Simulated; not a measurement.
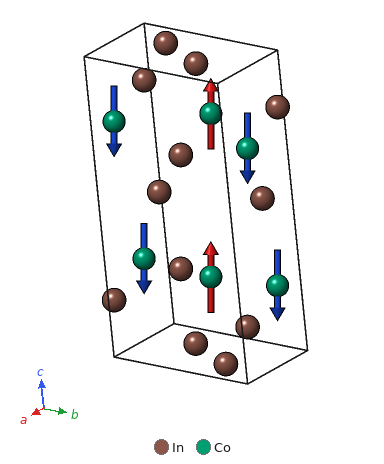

The crystal in a spheres-only representation, seen slightly off an axis. The box is the cell (the run's own, in a reduced setting); atoms on or close to its faces, edges and corners are drawn wherever they repeat. Arrows are the site magnetic moments above 0.25 μB; longer means larger, and red and blue are up and down (without spin-orbit coupling the axis itself is arbitrary).

This is the state reached for In2Co. Electronic-structure method: DFT PBE, scalar-relativistic, plane waves, PAW. Parameters: plane waves up to 420 eV, k-points about 0.18 Å⁻¹ apart, Gaussian smearing of 0.1 eV, collinear spins.

What is the magnetic arrangement?

Answer. Antiferromagnetic (within this cell). Site moments: 2 Co +0.3 μB and 2 Co −0.3 μB. The net spin moment of the whole cell is 0.0 μB.

Origin of the cell: a structure as deposited in the Crystallography Open Database. Earlier steps of the study may have refined or changed the cell and positions. The program was used for an electronic-structure calculation on it.

Cost: the run behind this (12 atoms in its input, 3 SCF iterations) took 3.9 min (wall time) on 4 threads of AMD EPYC 9R45 (Zen 5), with a peak memory of 4 GiB. The host was shared, and the program was a development build.
